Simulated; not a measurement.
# A point defect in Al2O3: what the electrons do

Supercell: a = 7.71 Å, b = 7.71 Å, c = 8.14 Å, α = 96.48°, β = 96.48°, γ = 96.24°.

The calculation used DFT PBE, scalar-relativistic, plane waves, PAW.

Core electrons are frozen (PAW), so the maps are meaningful between the atoms, not at the nuclei.

Part 1: The defect

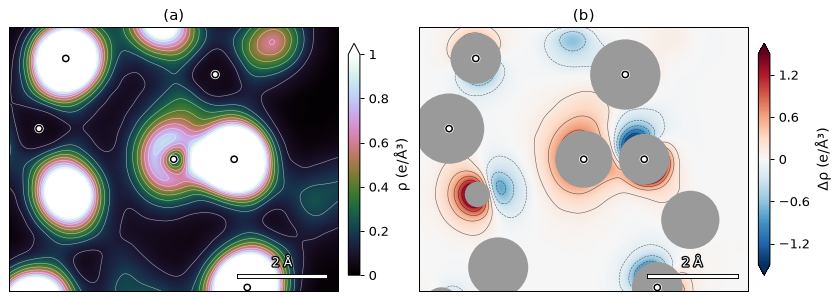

A point defect in Al2O3, in a 40-site supercell (relaxed): (a) valence pseudo-density and (b) its difference from the perfect crystal, on a plane through the defect site (centre) and two of its neighbours; periodic copies of the defect may show near the edges. Circles mark nuclei; grey discs cover the cores in (b).

Host space group C2/c; k mesh 2×2×2, Gaussian smearing of 0.05 eV; spin-polarised. The host cell comes from a database of computed structures, not from a measurement. Periodic copies of the defect are only 7.7 Å apart, so its states may overlap. The defect started at one place with small seeded moments; other sites and spin states weren't tried.

**Which defect is it: interstitial B, an aluminium vacancy or an oxygen vacancy?**

Interstitial B: the cell holds an extra atom off the host sites. Counted by group (filled d shells left out), the cell holds 3 valence electrons more than the perfect one.

Part 2: Spin

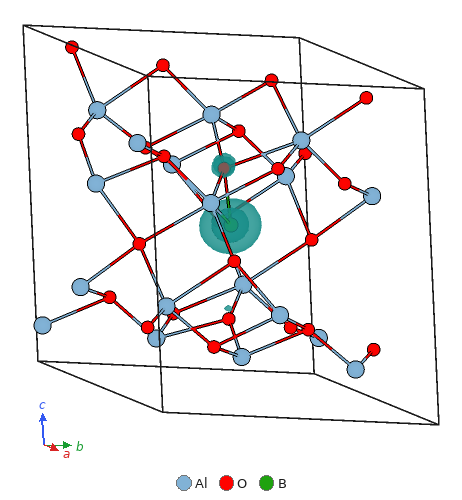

Interstitial B in Al2O3 (40-site supercell, relaxed). Spin density (up less down): teal surfaces at +0.1, none at −0.1 e/Å³, in the supercell (defect at the centre) seen slightly off an axis.

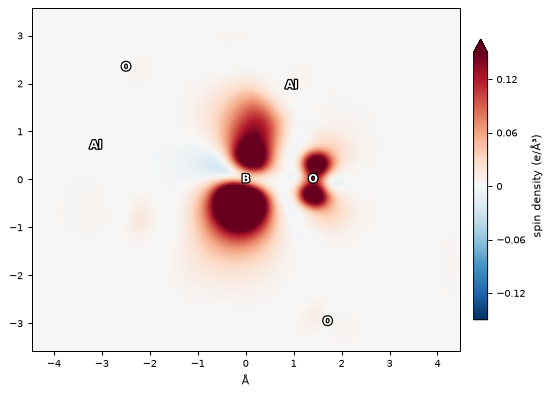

The same field as a map on a plane through the defect site (centre) and two of its neighbours; periodic copies of the defect may show near the edges.

**How large is the moment, and where does it sit?**

The supercell carries 1.0 μB.
- The unpaired spin is localised: about 90 % of it stands above the even share that like atoms far from the site hold, and about 70 % lies on the two atoms within 1.7 Å of the site, out of 41. The largest shares are on the B atom at the site (60 %) and one O atom 1.4 Å from the site (10 %).
- Shares are sums over atomic cells sized by the Bader volumes, so neighbours' cells catch the tails of the central atom's orbitals, and their own moments can be near zero or opposite.

Part 3: States near the Fermi level

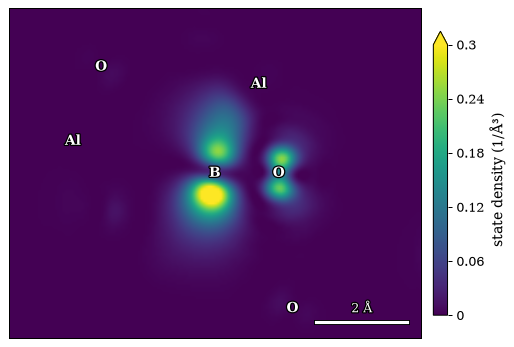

Interstitial B in Al2O3 (40-site supercell, relaxed). Density of the Kohn–Sham states between −0.73 and −0.53 eV from the Fermi level (set midway between the highest filled and lowest empty level), scaled to one electron: a map on a plane through the defect site (centre) and two of its neighbours; periodic copies of the defect may show near the edges.

**Is this a localised defect state, and where does it sit?**

The state is localised: about 90 % of it stands above the even share that like atoms far from the site hold, and about 70 % lies on the two atoms within 1.7 Å of the site, out of 41. The largest shares are on the B atom at the site (55 %) and one O atom 1.4 Å from the site (15 %).
- Shares are sums over atomic cells sized by the Bader volumes.
- Projected on a minimal set of atomic orbitals, a measure other than the cells, its character is B 2p (65 %), O 2p (20 %) and Al 3p (10 %).
- The window holds 1 spin-orbital, filled, all of one spin.
- The perfect supercell's gap on this k mesh is 4.6 eV (semilocal functionals narrow gaps, and a coarse mesh can miss the band edges).

Part 4: Changing the charge

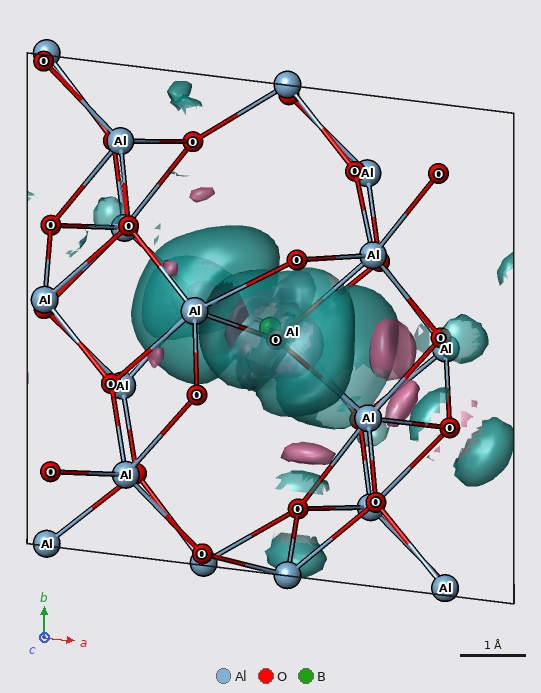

Interstitial B in Al2O3 (40-site supercell, charge +1 at the neutral defect's positions). Change of density from the neutral defect, for each electron removed, positive where density is lost: teal surfaces at +0.01 and pink ones at −0.01 1/Å³, in the supercell (defect at the centre) seen along the c axis (the regions close to the nuclei are left out). Cores are masked to 0.8 Å (Al), 0.6 Å (O) and 0.7 Å (B).

Host space group C2/c; k mesh 2×2×2, Gaussian smearing of 0.05 eV; spin-polarised; the charge is compensated by a uniform background, with no correction for the cell's size. The B atom has relaxed 1.0 Å away from where it was put; distances are from its end position. The host cell comes from a database of computed structures, not from a measurement. Periodic copies of the defect are only 7.7 Å apart, so its states may overlap. The defect started at one place with small seeded moments; other sites and spin states weren't tried.

**Where does the charge come from or go?**

The map is the change of the whole density, so it holds the host's screening as well as the carrier: about 50 % of it stands above the even share that like atoms far from the site hold, and about 40 % lies on the two atoms within 1.7 Å of the site, out of 41. The largest shares are on the B atom at the site (30 %) and one O atom 1.4 Å from the site (10 %).
Shares are sums over atomic cells sized by the Bader volumes.
The moment goes from 1.0 to 0.0 μB.
The moment changes by about one μB, so the electron removed is of one spin; this alone doesn't say whether it belongs to the defect or to a host band.

Run times: 4.3 min (neutral defect), 10 s (perfect supercell), 38 s (state densities) and 4.3 min (charged defect), on 4 threads of Arm Neoverse N1 (shared host).
